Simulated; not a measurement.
## SiO2: molecular dynamics (part 1 of 5)

The run: molecular dynamics of SiO2 (P1, 18 atoms in the cell). Method and program: DFT PBEsol, scalar-relativistic, plane waves, PAW, no spin polarisation.

The structure derives from a Materials Project entry. It belongs to a series of runs on one base structure; here: dynamics (NVT, Langevin thermostat) at 1200 K, volume × 1.06. Figures and captions count atoms from 1; the log counts them from 0 in places.

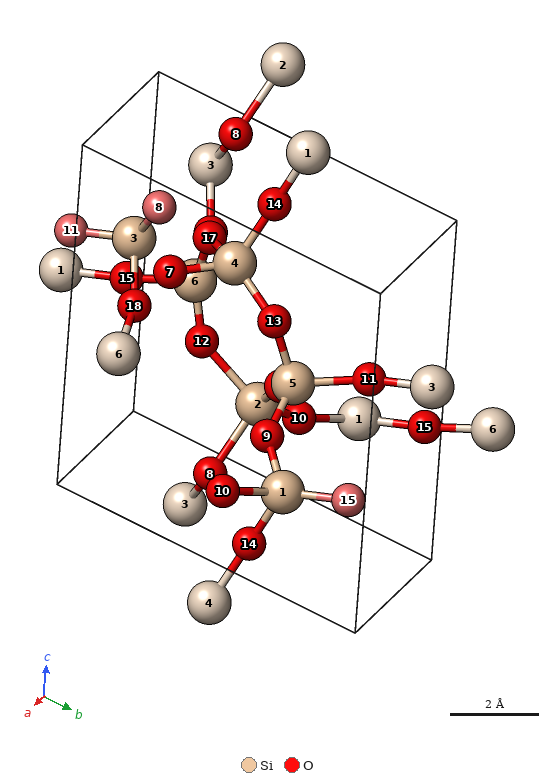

Figure 1. The starting structure (ball-and-stick view of the cell of the calculation, set on other vectors, seen slightly off an axis; neighbours outside the cell are drawn fainter; atoms are numbered from 1 in the order of the input). An atom can appear more than once, as a periodic image. Near neighbours in the periodic cell (some may lie outside the picture): Si has 4 O at 1.42 to 1.92 Å; Si has 3 O at 1.50 to 1.73 Å; O has 1 Si at 1.50 Å; O has 2 Si at 1.42 to 1.92 Å.

Input:
```yaml
crystal:
  lattice:
    - [6.4038845561, 3.6972844723, 2.4347592484]
    - [-6.4038845561, 3.6972844723, 2.4347592484]
    - [0.0, -7.3945689446, 2.4347592485]
  atoms:
    - { symbol: Si, position: [0.2057479934, 0.6464479845, 0.9190696029] }
    - { symbol: Si, position: [0.7327657661, 0.9212488368, 0.1718297419] }
    - { symbol: Si, position: [0.7254785567, 0.1161244372, -0.1101462081] }
    - { symbol: Si, position: [0.2111555127, -0.1174362236, 0.6527558694] }
    - { symbol: Si, position: [1.0081278183, 0.153481286, 0.6717278977] }
    - { symbol: Si, position: [-0.0323286234, 0.6616914331, 0.1749233577] }
    - { symbol: O, position: [0.3946705599, -0.0219786389, 0.6228588378] }
    - { symbol: O, position: [0.8362002257, 0.1567882512, 0.1295615247] }
    - { symbol: O, position: [0.153614574, 0.4059120595, 0.7682762802] }
    - { symbol: O, position: [0.4960557349, 0.8137770909, 0.0437982375] }
    - { symbol: O, position: [0.8324892636, 0.0964875186, 0.7626248291] }
    - { symbol: O, position: [0.8917871217, 0.7899438136, 0.1253990517] }
    - { symbol: O, position: [0.1481889141, 0.0616659913, 0.7555994032] }
    - { symbol: O, position: [0.1826205407, 0.734621994, 0.7641673869] }
    - { symbol: O, position: [0.1150243685, 0.6857327984, 0.0791695033] }
    - { symbol: O, position: [0.8486988533, 0.0035221583, 0.4153535044] }
    - { symbol: O, position: [0.0751312485, 0.6475785519, 0.3634629546] }
    - { symbol: O, position: [0.7933579777, 0.3830212462, 0.0002510239] }
basis:
  ecutwfc: 420
kpoints:
  mp_grid: { grid: [3, 3, 3], shift: [0.0, 0.0, 0.0] }
hamiltonian:
  xc: pbesol
scf:
  occupations: { method: fermi_dirac, width: 0.1034 }
  lower_state_search: "off"
  convergence: { dr2_threshold: 1.0e-07 }
output:
  forces: true
  stress: true
md:
  timestep: 2.0
  n_steps: 91
  ensemble: nvt_langevin
  temperature: 1200.0
  initial_velocities: maxwell_boltzmann
  seed: 52628
  friction: 0.02
```

Run as:
```bash
dft run input.yaml --threads 4 --pin off --max-ram 9216MiB --backend cpu --events-out ev --progress --plain --runs-dir out
```

The program's output:
```
Warning: md: disabling space-group detection — thermal motion breaks the input geometry's symmetry, so no spatial operation reduces the k-mesh or symmetrises the density; time reversal is kept, so that k and −k are solved as one point where they differ and the mesh holds both, and exact exchange and, on two spinor components, a DFT+U term hold to it where the run has them: on two components no moment then forms, and a state that bears one, which a typed moment (crystal.atoms[].spin; refused beside efield: under a hybrid functional) reaches, can lie lower, under hf by electronvolts; crystal.symmetry.detect: false (a key that needs symmetry detection or time reversal refuses this as the deck is read) with time_reversal: false beside it drops time reversal too
Warning: output.stress: scf.convergence.dr2_threshold = 1e-7 eV (the SCF's general default) is looser than the 1.8e-9 eV advised for a printed stress (1e-10 eV for each atom of the cell: 18). What an SCF threshold leaves in a stress goes as its square root, and in the free energy as the threshold itself, and one threshold admits the most on a small cell: of the crystals measured, under no hybrid functional and no lock of the moments, on runs that ended without the residual-converged pass, on stresses that held no estimate of that error, the worst erred by over 100 MPa in a component at 1e-7 eV an atom and by under 5 at 1e-10. Set scf.convergence.dr2_threshold to 1.8e-9 eV or tighter. The threshold is an SCF's pass mark: one that does not reach it within its budget of iterations ends unconverged, or closes short of it on a stop that the run arms, and scf.convergence.dr2_threshold's page says what that costs each kind of run
Engine: dft, aarch64-unknown-linux-gnu
Pseudopotentials: kind: paw
Pseudopotential: Si, paw, valence charge 4, recommended cutoff 420 eV (normal), Si.paw
Pseudopotential: O, paw, valence charge 6, recommended cutoff 420 eV (normal), O.paw
Functional definition: PBEsol
  exchange = pbesol_x
  correlation = pbesol_c
Crystal: 18 atoms, lattice volume = 345.887 Å³
Basis set: ecut = 420 eV, 6747 PW (Γ), exchange–correlation on 108×108×108 points (8 copies of the dense FFT grid, shifted against one another)
Bands: 66, of which v1, the nominal top of the filled ones, is band 48 counted from 1 (47 counted from 0)
Symmetry: 1 space group operations
k-points: 14 of 27 (time reversal used)
Non-local potential: Si, projectors of the file, l = 0: 2, l = 1: 2, l = 2: 2
Non-local potential: O, projectors of the file, l = 0: 2, l = 1: 2, l = 2: 1
PAW form: soft (Blöchl's): semilocal exchange-correlation on the pseudo side does not see the compensation charge
PAW frozen core: Si, regenerated for the run's functional, and the local potential with it (the file was generated under x = pbe(κ = 0.804, μ = 0.2195149727645171), c = pbe(β = 0.06672455060314922))
PAW frozen core: O, regenerated for the run's functional, and the local potential with it (the file was generated under x = pbe(κ = 0.804, μ = 0.2195149727645171), c = pbe(β = 0.06672455060314922))
PAW one-centre angular grid: Si, 110 points (default); XC on 64 Gauss nodes
PAW one-centre angular grid: O, 110 points (default); XC on 64 Gauss nodes
Initial density: superposition of atomic densities (neutral atoms: chi_scale 0, normalization atom), corrected by the library's trained network
Initial wavefunctions: pseudopotential atomic-orbital guess
Functional: x = pbesol(κ = 0.804, μ = 0.12345679012345678), c = pbesol(β = 0.046)
SCF iter   1: F=—  HF=-10468.232061 eV  |F-HF|=—  |Δ(HF+E_count)|=         —  Δρ=1.06e-2  dr2=3.06e-1  ethr=1.77e-3  ⟨swp⟩=6.5  Hψ=4596  notcnv=0  defer=84
preconditioner: auto → Resta (q_TF=auto, 2.204 Å⁻¹)  ε∞=2.7  [insulator: Δε(μ)=1.906 eV  Ē_g=14.954 eV  σ=0.103 eV  W_gap=1.00  n_scr=54 (ndim 8)  ℏωp=19.6 eV  f_vac=0.374  D(μ)=0.00/eV (n_scr^D=0)  ε∞_Penn≈2.7  vacuum switching on, ρ_ref=1.6e-2 e/Å³]
SCF iter   2: F=—  HF=-10468.158281 eV  |F-HF|=—  |Δ(HF+E_count)|=   7.38e-2  Δρ=3.09e-3  dr2=2.50e-2  ethr=3.18e-4  ⟨swp⟩=2.0  Hψ=1693  notcnv=0  defer=138
SCF iter   3: F=—  HF=-10468.154736 eV  |F-HF|=—  |Δ(HF+E_count)|=   3.54e-3  Δρ=1.17e-3  dr2=3.79e-3  ethr=2.60e-5  ⟨swp⟩=2.0  Hψ=1293  notcnv=0  defer=138
SCF iter   4: F=—  HF=-10468.155040 eV  |F-HF|=—  |Δ(HF+E_count)|=   3.04e-4  Δρ=6.51e-4  dr2=1.08e-3  ethr=3.95e-6  ⟨swp⟩=2.0  Hψ=1185  notcnv=0  defer=138
SCF iter   5: F=—  HF=-10468.154977 eV  |F-HF|=—  |Δ(HF+E_count)|=   6.29e-5  Δρ=1.15e-4  dr2=3.63e-5  ethr=1.12e-6  ⟨swp⟩=2.0  Hψ=1273  notcnv=0  defer=138
SCF iter   6: F=—  HF=-10468.154844 eV  |F-HF|=—  |Δ(HF+E_count)|=   1.33e-4  Δρ=5.06e-5  dr2=6.68e-6  ethr=3.78e-8  ⟨swp⟩=2.0  Hψ=1471  notcnv=0  defer=138
SCF iter   7: F=—  HF=-10468.154846 eV  |F-HF|=—  |Δ(HF+E_count)|=   1.24e-6  Δρ=1.62e-5  dr2=6.12e-7  ethr=6.95e-9  ⟨swp⟩=2.0  Hψ=1318  notcnv=0  defer=138
SCF iter   8: F=—  HF=-10468.154846 eV  |F-HF|=—  |Δ(HF+E_count)|=   4.89e-7  Δρ=6.92e-6  dr2=1.35e-7  ethr=1.04e-10  ⟨swp⟩=5.1  Hψ=3347  notcnv=0
SCF iter   9: F=-10468.154846 eV  HF=-10468.154846 eV  |F-HF|=1.38e-9  |Δ(HF+E_count)|=   9.45e-9  Δρ=1.93e-6  dr2=1.07e-8  ethr=1.04e-10  ⟨swp⟩=4.5  Hψ=2867  notcnv=0
SCF 1 converged in 9 iterations: F = -10468.154846 eV  dr2 = 1.07e-8
  greatest PAW one-centre occupation: 0.878 electrons in one spin orbital (limit 2), on the O atom at site 16 (counted from 0), in its partial waves of l = 0
md step     0: t =     0.00 fs  T =  1133.3 K  F+E_penalty+E_count = -10468.15484611 eV  E_kin = 2.636904 eV  P_inst = 5.8925 GPa  (9 SCF iters)
Initial density: handed on by an earlier stage of this run
Initial wavefunctions: those handed on with the density
iter 1 solved again at ethr=1.66e-4 eV; its pass at ethr=3.10e-3 eV (dr2=1.59e-1 eV) is discarded
SCF iter   1: F=—  HF=-10469.275549 eV  |F-HF|=—  |Δ(HF+E_count)|=         —  Δρ=7.00e-3  dr2=1.60e-1  ethr=1.66e-4  ⟨swp⟩=3.1  Hψ=4701  notcnv=0
preconditioner: auto → Resta (q_TF=auto, 2.204 Å⁻¹)  ε∞=2.7  [insulator: Δε(μ)=1.996 eV  Ē_g=15.048 eV  σ=0.103 eV  W_gap=1.00  n_scr=54 (ndim 8)  ℏωp=19.6 eV  f_vac=0.375  D(μ)=0.00/eV (n_scr^D=0)  ε∞_Penn≈2.7  vacuum switching on, ρ_ref=1.6e-2 e/Å³]
SCF iter   2: F=—  HF=-10469.222530 eV  |F-HF|=—  |Δ(HF+E_count)|=   5.30e-2  Δρ=2.99e-3  dr2=2.34e-2  ethr=1.66e-4  ⟨swp⟩=2.7  Hψ=1594  notcnv=0
SCF iter   3: F=—  HF=-10469.215752 eV  |F-HF|=—  |Δ(HF+E_count)|=   6.78e-3  Δρ=1.54e-3  dr2=6.23e-3  ethr=2.44e-5  ⟨swp⟩=2.1  Hψ=1504  notcnv=0
SCF iter   4: F=—  HF=-10469.214413 eV  |F-HF|=—  |Δ(HF+E_count)|=   1.34e-3  Δρ=3.75e-4  dr2=2.97e-4  ethr=6.49e-6  ⟨swp⟩=2.0  Hψ=1489  notcnv=0
SCF iter   5: F=—  HF=-10469.214430 eV  |F-HF|=—  |Δ(HF+E_count)|=   1.66e-5  Δρ=1.85e-4  dr2=9.20e-5  ethr=3.09e-7  ⟨swp⟩=2.1  Hψ=1423  notcnv=0
SCF iter   6: F=—  HF=-10469.214297 eV  |F-HF|=—  |Δ(HF+E_count)|=   1.33e-4  Δρ=3.24e-5  dr2=2.75e-6  ethr=9.59e-8  ⟨swp⟩=2.1  Hψ=1277  notcnv=0
SCF iter   7: F=—  HF=-10469.214299 eV  |F-HF|=—  |Δ(HF+E_count)|=   1.72e-6  Δρ=1.75e-5  dr2=7.80e-7  ethr=2.87e-9  ⟨swp⟩=2.0  Hψ=1429  notcnv=0
SCF iter   8: F=-10469.214299 eV  HF=-10469.214299 eV  |F-HF|=3.49e-9  |Δ(HF+E_count)|=   2.82e-8  Δρ=5.08e-6  dr2=5.05e-8  ethr=1.04e-10  ⟨swp⟩=3.6  Hψ=3788  notcnv=0
SCF 2 converged in 8 iterations: F = -10469.214299 eV  dr2 = 5.05e-8
  greatest PAW one-centre occupation: 0.877 electrons in one spin orbital (limit 2), on the O atom at site 16 (counted from 0), in its partial waves of l = 0
md step     1: t =     2.00 fs  T =  1811.3 K  F+E_penalty+E_count = -10469.21429871 eV  E_kin = 4.214291 eV  P_inst = 5.2456 GPa  (8 SCF iters)
[... from here on the SCF iterations and repeated set-up lines of each step are left out, up to the last step ...]
SCF 3 converged in 8 iterations: F = -10470.845053 eV  dr2 = 8.39e-8
md step     2: t =     4.00 fs  T =  2367.5 K  F+E_penalty+E_count = -10470.84505295 eV  E_kin = 5.508380 eV  P_inst = 3.8259 GPa  (8 SCF iters)
SCF 4 converged in 9 iterations: F = -10471.878460 eV  dr2 = 1.00e-8
md step     3: t =     6.00 fs  T =  2739.5 K  F+E_penalty+E_count = -10471.87846024 eV  E_kin = 6.374003 eV  P_inst = 2.9162 GPa  (9 SCF iters)
SCF 5 converged in 9 iterations: F = -10472.065168 eV  dr2 = 1.13e-8
md step     4: t =     8.00 fs  T =  2865.8 K  F+E_penalty+E_count = -10472.06516774 eV  E_kin = 6.667811 eV  P_inst = 2.8685 GPa  (9 SCF iters)
SCF 6 converged in 7 iterations: F = -10471.847966 eV  dr2 = 2.36e-8
md step     5: t =    10.00 fs  T =  2672.7 K  F+E_penalty+E_count = -10471.84796628 eV  E_kin = 6.218536 eV  P_inst = 3.1931 GPa  (7 SCF iters)
SCF 7 converged in 7 iterations: F = -10471.982837 eV  dr2 = 3.18e-8
md step     6: t =    12.00 fs  T =  2399.3 K  F+E_penalty+E_count = -10471.98283664 eV  E_kin = 5.582344 eV  P_inst = 3.1742 GPa  (7 SCF iters)
SCF 8 converged in 7 iterations: F = -10472.809123 eV  dr2 = 2.79e-8
md step     7: t =    14.00 fs  T =  2776.1 K  F+E_penalty+E_count = -10472.80912321 eV  E_kin = 6.459011 eV  P_inst = 2.9698 GPa  (7 SCF iters)
SCF 9 converged in 7 iterations: F = -10473.908093 eV  dr2 = 2.21e-8
md step     8: t =    16.00 fs  T =  3130.6 K  F+E_penalty+E_count = -10473.90809326 eV  E_kin = 7.283919 eV  P_inst = 2.5630 GPa  (7 SCF iters)
SCF 10 converged in 7 iterations: F = -10474.433228 eV  dr2 = 1.39e-8
md step     9: t =    18.00 fs  T =  3150.6 K  F+E_penalty+E_count = -10474.43322823 eV  E_kin = 7.330401 eV  P_inst = 2.5829 GPa  (7 SCF iters)
SCF 11 converged in 8 iterations: F = -10474.023517 eV  dr2 = 5.02e-8
md step    10: t =    20.00 fs  T =  2757.5 K  F+E_penalty+E_count = -10474.02351681 eV  E_kin = 6.415894 eV  P_inst = 3.2603 GPa  (8 SCF iters)
SCF 12 converged in 7 iterations: F = -10473.252112 eV  dr2 = 2.17e-8
md step    11: t =    22.00 fs  T =  2165.7 K  F+E_penalty+E_count = -10473.25211202 eV  E_kin = 5.038940 eV  P_inst = 3.9886 GPa  (7 SCF iters)
SCF 13 converged in 7 iterations: F = -10473.122766 eV  dr2 = 5.53e-8
md step    12: t =    24.00 fs  T =  2033.9 K  F+E_penalty+E_count = -10473.12276631 eV  E_kin = 4.732146 eV  P_inst = 4.1134 GPa  (7 SCF iters)
SCF 14 converged in 7 iterations: F = -10473.897187 eV  dr2 = 1.07e-8
md step    13: t =    26.00 fs  T =  2339.2 K  F+E_penalty+E_count = -10473.89718684 eV  E_kin = 5.442528 eV  P_inst = 3.3614 GPa  (7 SCF iters)
SCF 15 converged in 7 iterations: F = -10474.938948 eV  dr2 = 1.73e-8
md step    14: t =    28.00 fs  T =  2531.1 K  F+E_penalty+E_count = -10474.93894762 eV  E_kin = 5.889071 eV  P_inst = 2.1052 GPa  (7 SCF iters)
SCF 16 converged in 7 iterations: F = -10475.455521 eV  dr2 = 1.95e-8
md step    15: t =    30.00 fs  T =  2386.4 K  F+E_penalty+E_count = -10475.45552129 eV  E_kin = 5.552384 eV  P_inst = 1.1917 GPa  (7 SCF iters)
SCF 17 converged in 7 iterations: F = -10475.228180 eV  dr2 = 2.16e-8
md step    16: t =    32.00 fs  T =  2123.2 K  F+E_penalty+E_count = -10475.22818043 eV  E_kin = 4.940055 eV  P_inst = 1.1527 GPa  (7 SCF iters)
SCF 18 converged in 7 iterations: F = -10474.843540 eV  dr2 = 1.73e-8
md step    17: t =    34.00 fs  T =  2045.4 K  F+E_penalty+E_count = -10474.84353994 eV  E_kin = 4.758964 eV  P_inst = 1.6551 GPa  (7 SCF iters)
SCF 19 converged in 7 iterations: F = -10474.990424 eV  dr2 = 2.87e-8
md step    18: t =    36.00 fs  T =  1982.0 K  F+E_penalty+E_count = -10474.99042407 eV  E_kin = 4.611501 eV  P_inst = 1.7201 GPa  (7 SCF iters)
SCF 20 converged in 7 iterations: F = -10475.480087 eV  dr2 = 1.56e-8
md step    19: t =    38.00 fs  T =  2060.5 K  F+E_penalty+E_count = -10475.48008672 eV  E_kin = 4.794239 eV  P_inst = 1.4091 GPa  (7 SCF iters)
SCF 21 converged in 8 iterations: F = -10475.644981 eV  dr2 = 2.42e-8
md step    20: t =    40.00 fs  T =  2209.9 K  F+E_penalty+E_count = -10475.64498135 eV  E_kin = 5.141626 eV  P_inst = 1.3273 GPa  (8 SCF iters)
SCF 22 converged in 7 iterations: F = -10475.575935 eV  dr2 = 9.47e-9
md step    21: t =    42.00 fs  T =  2186.3 K  F+E_penalty+E_count = -10475.57593532 eV  E_kin = 5.086714 eV  P_inst = 1.2708 GPa  (7 SCF iters)
SCF 23 converged in 7 iterations: F = -10475.623342 eV  dr2 = 1.01e-8
md step    22: t =    44.00 fs  T =  2174.4 K  F+E_penalty+E_count = -10475.62334213 eV  E_kin = 5.059242 eV  P_inst = 1.0664 GPa  (7 SCF iters)
SCF 24 converged in 6 iterations: F = -10475.778113 eV  dr2 = 8.71e-8
md step    23: t =    46.00 fs  T =  2003.8 K  F+E_penalty+E_count = -10475.77811276 eV  E_kin = 4.662185 eV  P_inst = 0.6263 GPa  (6 SCF iters)
SCF 25 converged in 7 iterations: F = -10475.802963 eV  dr2 = 9.92e-9
md step    24: t =    48.00 fs  T =  2019.0 K  F+E_penalty+E_count = -10475.80296344 eV  E_kin = 4.697461 eV  P_inst = 0.5318 GPa  (7 SCF iters)
SCF 26 converged in 6 iterations: F = -10475.613213 eV  dr2 = 7.29e-8
md step    25: t =    50.00 fs  T =  1668.3 K  F+E_penalty+E_count = -10475.61321289 eV  E_kin = 3.881666 eV  P_inst = 0.3718 GPa  (6 SCF iters)
SCF 27 converged in 6 iterations: F = -10475.442725 eV  dr2 = 8.78e-8
md step    26: t =    52.00 fs  T =  1308.9 K  F+E_penalty+E_count = -10475.44272486 eV  E_kin = 3.045312 eV  P_inst = -0.0480 GPa  (6 SCF iters)
SCF 28 converged in 7 iterations: F = -10475.468398 eV  dr2 = 1.78e-8
md step    27: t =    54.00 fs  T =  1305.3 K  F+E_penalty+E_count = -10475.46839813 eV  E_kin = 3.036912 eV  P_inst = -0.5274 GPa  (7 SCF iters)
SCF 29 converged in 6 iterations: F = -10475.716854 eV  dr2 = 6.68e-8
md step    28: t =    56.00 fs  T =  1368.8 K  F+E_penalty+E_count = -10475.71685443 eV  E_kin = 3.184646 eV  P_inst = -1.1749 GPa  (6 SCF iters)
SCF 30 converged in 7 iterations: F = -10476.133588 eV  dr2 = 8.11e-9
md step    29: t =    58.00 fs  T =  1591.8 K  F+E_penalty+E_count = -10476.13358769 eV  E_kin = 3.703683 eV  P_inst = -1.9394 GPa  (7 SCF iters)
SCF 31 converged in 7 iterations: F = -10476.529597 eV  dr2 = 7.45e-8
md step    30: t =    60.00 fs  T =  1753.5 K  F+E_penalty+E_count = -10476.52959745 eV  E_kin = 4.079752 eV  P_inst = -2.7574 GPa  (7 SCF iters)
SCF 32 converged in 6 iterations: F = -10476.753870 eV  dr2 = 6.76e-8
md step    31: t =    62.00 fs  T =  1809.5 K  F+E_penalty+E_count = -10476.75387001 eV  E_kin = 4.210061 eV  P_inst = -3.4104 GPa  (6 SCF iters)
SCF 33 converged in 6 iterations: F = -10476.800997 eV  dr2 = 3.57e-8
md step    32: t =    64.00 fs  T =  1803.1 K  F+E_penalty+E_count = -10476.80099656 eV  E_kin = 4.195190 eV  P_inst = -3.7829 GPa  (6 SCF iters)
SCF 34 converged in 6 iterations: F = -10476.706004 eV  dr2 = 6.86e-8
md step    33: t =    66.00 fs  T =  1553.8 K  F+E_penalty+E_count = -10476.70600381 eV  E_kin = 3.615127 eV  P_inst = -3.9594 GPa  (6 SCF iters)
SCF 35 converged in 7 iterations: F = -10476.493136 eV  dr2 = 1.15e-8
md step    34: t =    68.00 fs  T =  1557.3 K  F+E_penalty+E_count = -10476.49313595 eV  E_kin = 3.623343 eV  P_inst = -3.7142 GPa  (7 SCF iters)
SCF 36 converged in 6 iterations: F = -10476.152434 eV  dr2 = 8.82e-8
md step    35: t =    70.00 fs  T =  1316.8 K  F+E_penalty+E_count = -10476.15243435 eV  E_kin = 3.063798 eV  P_inst = -3.4907 GPa  (6 SCF iters)
SCF 37 converged in 7 iterations: F = -10475.860536 eV  dr2 = 1.69e-8
md step    36: t =    72.00 fs  T =  1181.2 K  F+E_penalty+E_count = -10475.86053616 eV  E_kin = 2.748267 eV  P_inst = -3.3131 GPa  (7 SCF iters)
SCF 38 converged in 6 iterations: F = -10475.781409 eV  dr2 = 6.65e-8
md step    37: t =    74.00 fs  T =  1135.2 K  F+E_penalty+E_count = -10475.78140925 eV  E_kin = 2.641331 eV  P_inst = -3.3619 GPa  (6 SCF iters)
SCF 39 converged in 7 iterations: F = -10475.944436 eV  dr2 = 2.09e-8
md step    38: t =    76.00 fs  T =  1312.0 K  F+E_penalty+E_count = -10475.94443606 eV  E_kin = 3.052528 eV  P_inst = -3.5272 GPa  (7 SCF iters)
SCF 40 converged in 6 iterations: F = -10476.104567 eV  dr2 = 8.67e-8
md step    39: t =    78.00 fs  T =  1182.7 K  F+E_penalty+E_count = -10476.10456671 eV  E_kin = 2.751856 eV  P_inst = -3.9958 GPa  (6 SCF iters)
SCF 41 converged in 8 iterations: F = -10476.140246 eV  dr2 = 2.50e-8
md step    40: t =    80.00 fs  T =  1251.6 K  F+E_penalty+E_count = -10476.14024566 eV  E_kin = 2.911990 eV  P_inst = -4.1453 GPa  (8 SCF iters)
SCF 42 converged in 6 iterations: F = -10476.041340 eV  dr2 = 8.79e-8
```

The PBEsol dynamics run behind this (18 atoms in its input) took 10 min of wall time on 4 threads of Arm Neoverse V1, with a peak memory of 1.1 GiB. The host was shared, so the time is rough. The program was a development build.
